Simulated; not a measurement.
```yaml
crystal:
  lattice:
    - [1.78012, -3.08325, 0.00000]
    - [1.78012, 3.08325, 0.00000]
    - [0.00000, 0.00000, 17.52406]
  atoms:
    - { symbol: Te, position: [0.66667, 0.33333, 0.89786] }
    - { symbol: Te, position: [0.66667, 0.33333, 0.10214] }
    - { symbol: Mo, position: [0.00000, 0.00000, 0.00000] }
```

Space group P-6m2; a structure from a database of computed crystals, not necessarily the ambient phase; computed without spin polarisation.

Computed with an electronic-structure code, DFT PBEsol, scalar-relativistic, plane waves, PAW.

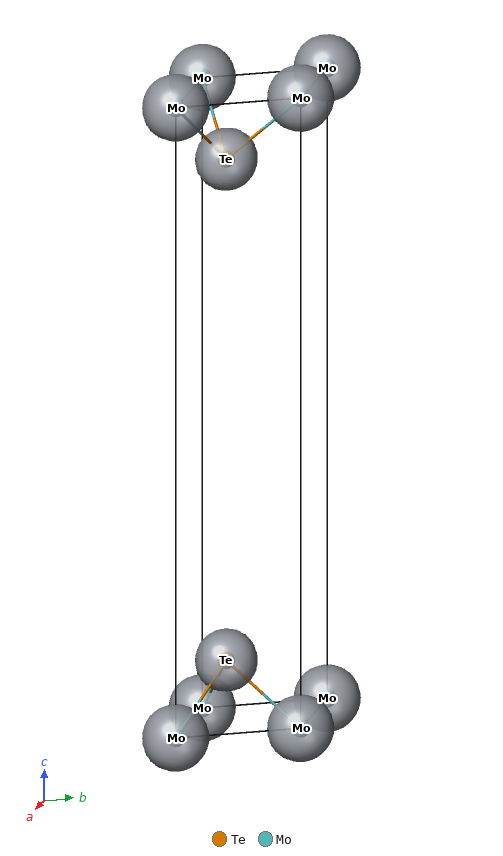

Te2Mo. Isosurface of the valence electron density at 1 e/Å³ (grey), seen slightly off an axis. Sticks mark near contacts.

In a PAW calculation such maps are meaningful between the atoms, not at the nuclei.

How is the density connected at this value?

At this value the density breaks into separate islands; it holds about 65 % of the electrons treated as valence (semicore included). It bridges none of the near contacts. It is pinched off along the shortest Te–Mo (2.73 Å) contacts. On the grid the lowest density along these lines, outside the cores, is 0.45 e/Å³ (Te–Mo, 2.73 Å).

Metal or insulator at this level of theory?

It is gapped, with a Kohn–Sham gap of 1.0 eV on the k-point mesh, an upper bound to the gap of this method.

The PBEsol single point behind this (3 atoms in its input) took 13 s of wall time on 2 threads (processor not recorded). The command was `dft run input.yaml --threads 2 --pin off --max-ram 2560MiB --backend cpu --events-out ev --progress --plain --runs-dir out`. The program was a development build.
